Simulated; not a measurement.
Start from this file.

```yaml
crystal:
  lattice:
    - [4.23758, 0.00000, 0.00000]
    - [0.00000, 5.20046, 0.00000]
    - [0.00000, 0.00000, 4.53874]
  atoms:
    - { symbol: Al, position: [0.00000, 0.00000, 0.66557] }
    - { symbol: Al, position: [0.50000, 0.50000, 0.33443] }
    - { symbol: Cu, position: [0.00000, 0.50000, 0.66674] }
    - { symbol: Cu, position: [0.50000, 0.00000, 0.33326] }
    - { symbol: Cu, position: [0.00000, 0.25096, 0.16475] }
    - { symbol: Cu, position: [0.00000, 0.74904, 0.16475] }
    - { symbol: Cu, position: [0.50000, 0.24904, 0.83525] }
    - { symbol: Cu, position: [0.50000, 0.75096, 0.83525] }
```

What does this file describe?

Chemical formula AlCu3. It takes space group Pmmn (No. 59) on a primitive orthorhombic lattice. The cell comprises 2 formula units: 2 Al, 6 Cu. Each Al atom is coordinated by twelve Cu in an anticuboctahedral arrangement at 2.60 to 2.62 Å. The coordination shell of Cu holds eight Cu and four Al in an anticuboctahedral arrangement (2.59 to 2.62 Å to Cu, 2.60 to 2.62 Å to Al). The bonds build a three-dimensional framework.

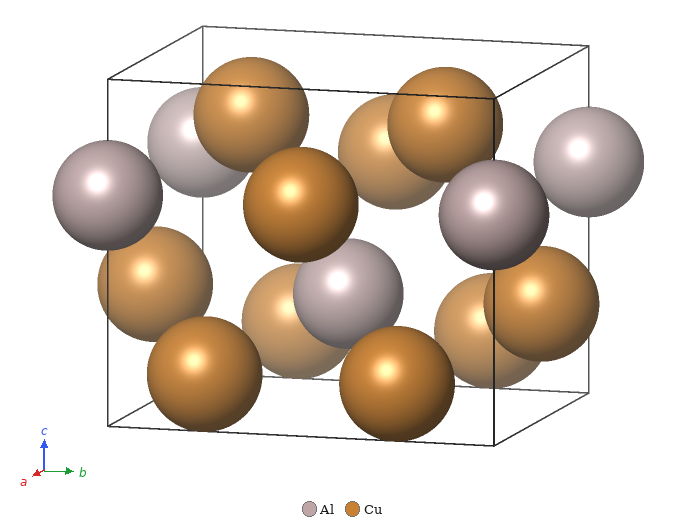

We look at a spheres-only model of the crystal slightly off an axis. One conventional unit cell is framed, with atoms on its boundary repeated. Colours: aluminium light grey, copper orange.

The initial geometry was a structure listed in the Materials Project. The structure drawn was relaxed with DFT PBE, scalar-relativistic, plane waves, PAW.

Run time: a run of the PBE cell relaxation behind this (8 atoms in its input) took 3.1 min of wall time on 2 threads of Intel Xeon at 2.7 GHz, with a peak memory of 0.91 GiB. Command: `dft run input.yaml --threads 2 --pin off --max-ram 5120MiB --backend cpu --events-out ev --progress --plain --runs-dir out`. The host was shared, so the time is rough. The program was a development build.
